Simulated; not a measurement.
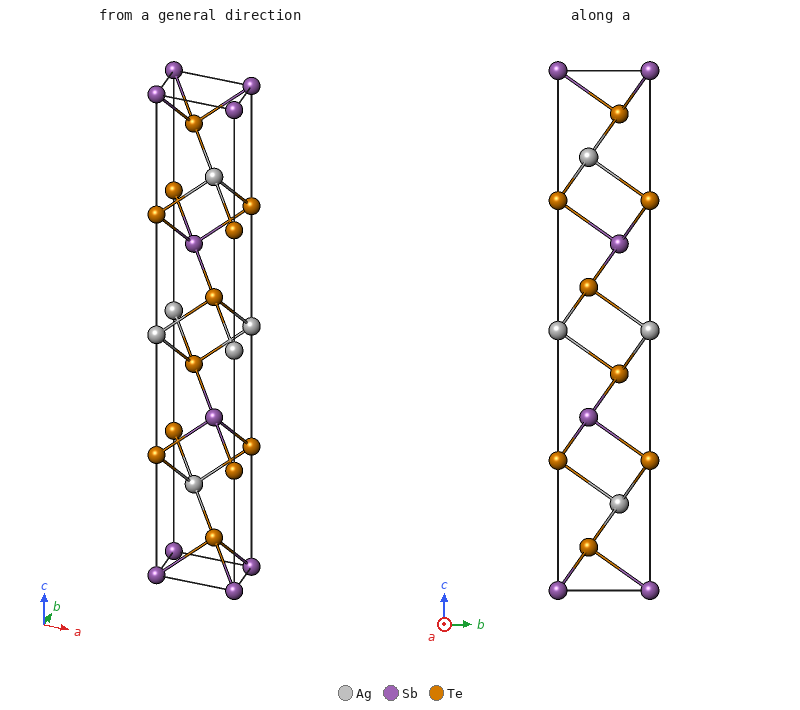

The crystal in a ball-and-stick representation, seen from a general direction and along the a axis. The edges of the conventional unit cell are marked.

Cell parameters: a = 4.290 Å, b = 4.290 Å, c = 21.016 Å, α = 90.00°, β = 90.00°, γ = 120.00°.

Treated as bonds: Ag–Te up to 3.68 Å, Sb–Te up to 3.60 Å (cut-off distances).

Question: What is the formula unit?

Answer: AgSbTe2. The cell holds 3 Ag, 3 Sb, 6 Te, counting shared atoms by their share.

Question: What kind of lattice is this?

Answer: Rhombohedral (trigonal R) lattice; the crystal system is trigonal.

Question: Give the space group.

Answer: R-3m (No. 166), with Ag on 3b, Sb on 3a and Te on 6c.

Question: Which prototype does it follow?

Answer: Α-NaFeO₂ type.

Question: What kind of network do the bonds form?

Answer: The bonds build a three-dimensional framework.

The initial geometry was a measured structure from the Crystallography Open Database. Earlier steps of the study may have refined or changed the cell and positions. The program was used for an electronic-structure calculation on it.

At this level of theory the cell isn't at rest (force components up to 0.6 eV/Å), so its distances can differ from those at equilibrium, the more so the softer the solid.

Run time: a run of the PBEsol single point behind this (4 atoms in its input) took 9.6 s of wall time on one thread (processor not recorded). The program was a development build.
